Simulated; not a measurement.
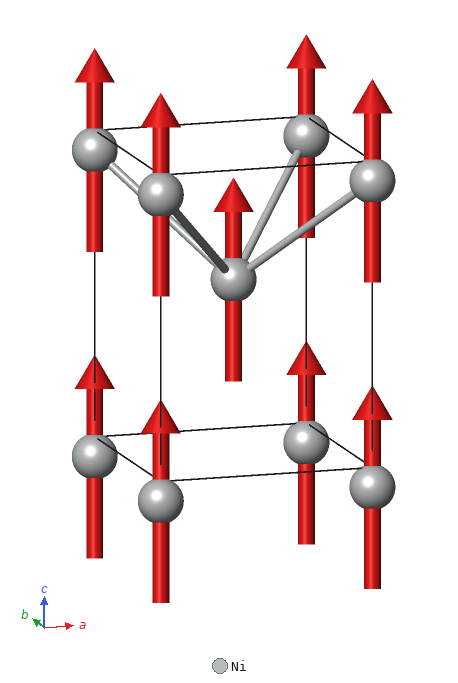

We look at a ball-and-stick model of the crystal slightly off an axis. The edges of the simulation cell are marked. Arrows are the site magnetic moments above 0.25 μB; longer means larger, and red and blue are up and down (without spin-orbit coupling the axis itself is arbitrary).

This is the state reached for Ni. Setup: DFT PBE, scalar-relativistic, plane waves, PAW; a kinetic-energy cutoff of 420 eV, 24×24×18 k-mesh, Gaussian smearing of 0.15 eV, collinear spins.

Question: What is the magnetic arrangement?

Answer: Ferromagnetic (within this cell). Site moments: 2 Ni +0.7 μB. The net spin moment of the whole cell is 1.3 μB.

The cell started as a structure as deposited in the Crystallography Open Database. The cell was then strained or its atoms displaced on purpose. It went into a calculation with the program.

At this level of theory the run's own cell isn't at rest (compressed, at 26 GPa and force components up to 4.4 eV/Å), so its distances can differ from those at equilibrium, the more so the softer the solid, and its magnetic state may change on relaxation.

The PBE single point behind this (2 atoms in its input) took 40 s of wall time on 2 threads of Intel Xeon at 2.7 GHz, with a peak memory of 0.94 GiB. Launch command: `dft run input.yaml --threads 2 --pin off --max-ram 5120MiB --backend cpu --events-out ev --progress --plain --runs-dir out`. The host was shared, and the program was a development build.
